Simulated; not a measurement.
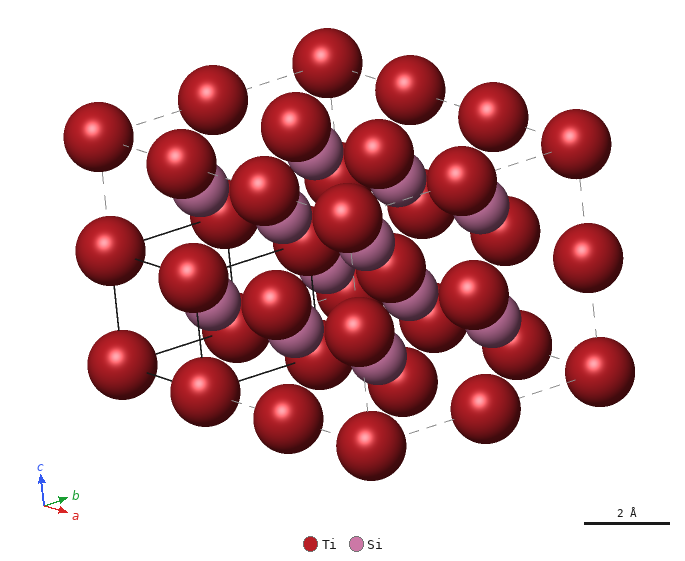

Spheres-only drawing of the structure, looking from a general direction. The picture spans 3×2×2 cells, one conventional unit cell being drawn with solid lines.

- Chemical formula TiSi.
- The lattice is primitive monoclinic and the space group Pm (No. 6).
- The cell comprises 1 formula unit: 1 Ti, 1 Si.
- The neighbours of Ti are eight Si and four Ti (about 2.6 to 2.9 Å to Si, 2.8 Å to Ti). Around each Si lie eight Ti in a distorted cubic arrangement at about 2.6 to 2.9 Å.

The initial geometry was a structure listed in the Materials Project. The cell was then strained or its atoms displaced on purpose. It was run through an electronic-structure code as a DFT input.

The PBE single point behind this (2 atoms in its input) took 75 s of wall time on one thread (processor not recorded). The program was a development build.
